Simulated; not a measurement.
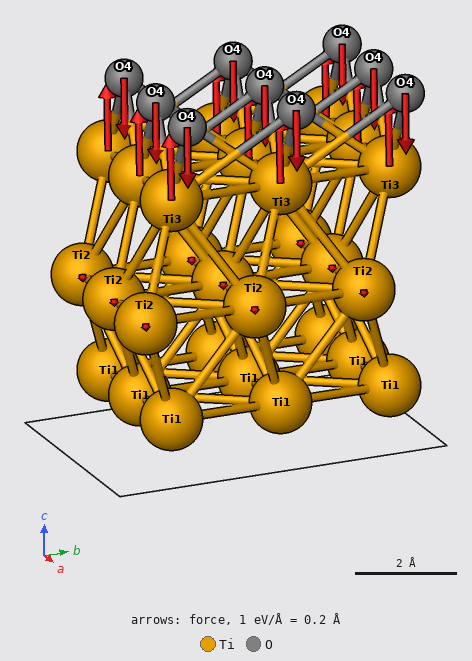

Starting geometry of a slab of composition Ti₃O (cut from the P6_3/mmc phase) with the computed forces as red arrows. A ball-and-stick model of the 3 × 3 repeat of the cell, outlined in the plane, without the vacuum, seen slightly off an axis.

Case: O put at a bridge Ti-Ti site. The slab is the (0 0 1) face of Ti with O on it. 1 atoms are held fixed.

All numbers below come from an electronic-structure code, DFT r2SCAN, scalar-relativistic, plane waves, PAW.

The input:
```yaml
crystal:
  lattice:
    - [2.9357969418, 0.0, 0.0]
    - [-1.4678984709, 2.542474732, 0.0]
    - [0.0, 0.0, 23.6361929089]
  atoms:
    - { symbol: Ti, position: [0.3333333333, 0.6666666667, 0.3596179821] }
    - { symbol: Ti, position: [0.6666666667, 0.3333333333, 0.4531964174] }
    - { symbol: Ti, position: [0.3333333333, 0.6666666667, 0.5467425937] }
    - { symbol: O, position: [-0.1666666667, -0.3333333333, 0.6195123501] }
basis:
  ecutwfc: 500
kpoints:
  mp_grid: { grid: [12, 12, 1] }
hamiltonian:
  xc: r2scan
scf:
  occupations: { method: gaussian, width: 0.1 }
output:
  forces: true
  eigenvalues: true
  write_density: true
  write_potential: true
  elf: true
  volumetric_format: npy
relax:
  adjacent_minimum: "off"
  f_tol: 0.03
  max_steps: 70
  constraints: [{ sites: [0] }]
efield:
  axis: 3
  dipole_correction: true
  ramp_width: 0.04
```

Run as
```bash
dft run input.yaml --threads 2 --pin off --max-ram 5120MiB --backend cpu --events-out ev --progress --plain --runs-dir out
```

Q: What follows when this structure is relaxed?

A: It isn't relaxed: the largest force vector, on Ti3, is 7.01 eV/Å. The final displacements follow the starting forces only in part (cosine between the two patterns 0.58). After 9 accepted moves (10 points after the start) the energy has fallen by 3.989 eV per cell of the calculation. Largest force component: 7 eV/Å at the start, 0.022 eV/Å at the end. The line search rejected the trial step at point 9 of the run, counted from 0. O4 moves most: 1.03 Å at 53° to the normal (−c side). By element the largest moves are O 1.03 Å, Ti 0.26 Å. The cell stays as it was. Among the contacts that change: Ti3–O4 3.070 → 1.894 Å, Ti3–O4 (another image) 3.070 → 3.492 Å, Ti3–O4 (another image) 2.261 → 1.892 Å, Ti2–Ti3 2.786 → 3.035 Å. Bond angles that change, for instance: Ti3–O4–Ti3 81.0° → 101.7°. The run took 91 s on 2 threads of AMD EPYC 9R45 96-Core Processor (Zen 5) (shared host), peak memory 1 GiB.

Limits of the set-up: the periodic images lie only 2.9 Å apart, so the values are limited by the cell's size.
